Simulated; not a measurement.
The input:

```yaml
crystal:
  lattice:
    - [3.249308, 0.0, 0.0]
    - [-1.624654, 2.8139832727, 0.0]
    - [0.0, 0.0, 5.205709]
  atoms:
    - { symbol: Zn, position: [0.6666666667, 0.3333333333, 0.0] }
    - { symbol: Zn, position: [0.3333333333, 0.6666666667, 0.5] }
    - { symbol: O, position: [0.3333333333, 0.6666666667, 0.87901] }
    - { symbol: O, position: [0.6666666667, 0.3333333333, 0.37901] }
kpoints:
  mp_grid: { grid: [9, 9, 5] }
  band_path:
    path:
      - [0.0, 0.0, 0.0]
      - [0.5, 0.0, 0.0]
      - [0.3333333333, 0.3333333333, 0.0]
      - [0.0, 0.0, 0.0]
      - [0.0, 0.0, 0.5]
      - [0.5, 0.0, 0.5]
      - [0.3333333333, 0.3333333333, 0.5]
      - [0.0, 0.0, 0.5]
    npoints: 8
scf:
  occupations: { method: fermi_dirac, width: 0.05 }
hamiltonian:
  xc: pbesol
  pseudopotentials:
    kind: all_electron
    lapw: { basis_error: 0.002 }
    dirac_shells: { Zn: ["2p"] }
output:
  forces: true
  stress: true
  eigenvalues: true
```

System: wurtzite ZnO, space group P6_3mc (No. 186), 4 atoms in the cell.

PBEsol, all-electron LAPW, inner shells corrected to Dirac's equation, no spin polarisation, no spin-orbit coupling, 9×9×5 k mesh, Fermi-Dirac smearing of 0.05 eV.

What will the band structure look like? The path is Γ–M–K–Γ–A–L–H–A.

The bands leave a gap. The gap along this path is 0.72 eV and direct: both edges lie at Γ. Two bands meet at the valence-band top at Γ: it is doubly degenerate (spin aside). The next level lies only 0.07 eV lower. The direct gaps are 0.72 eV at Γ and 3.80 eV at A.

LDA, GGA and most meta-GGA functionals understate gaps.

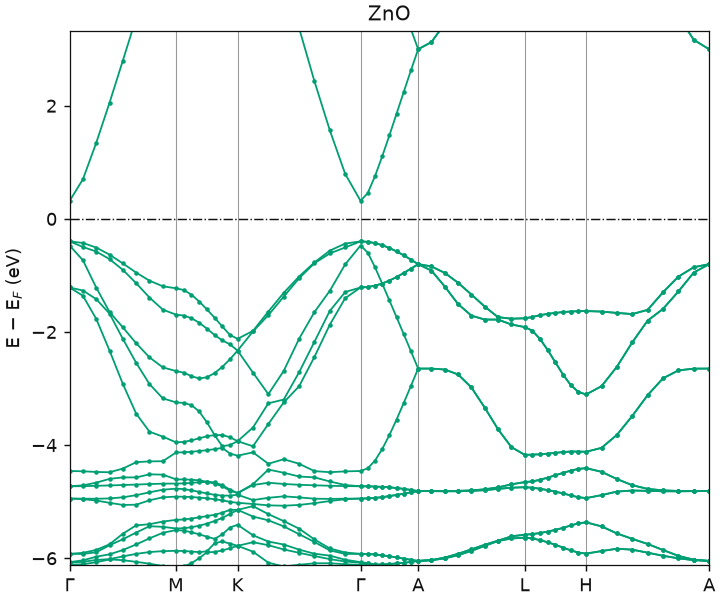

Band structure. Energies are counted from the Fermi level. The path runs straight from each named point to the next.

Timing: the PBEsol band structure behind this (4 atoms in its input) needed 25 s of wall time on 2 threads of Arm Neoverse V2, with a peak memory of 0.39 GiB. Command: `dft run input.yaml --threads 2 --pin off --max-ram 8192MiB --backend cpu --events-out ev --progress --plain --runs-dir out`. The host was shared, so the time is rough. The program was a development build.
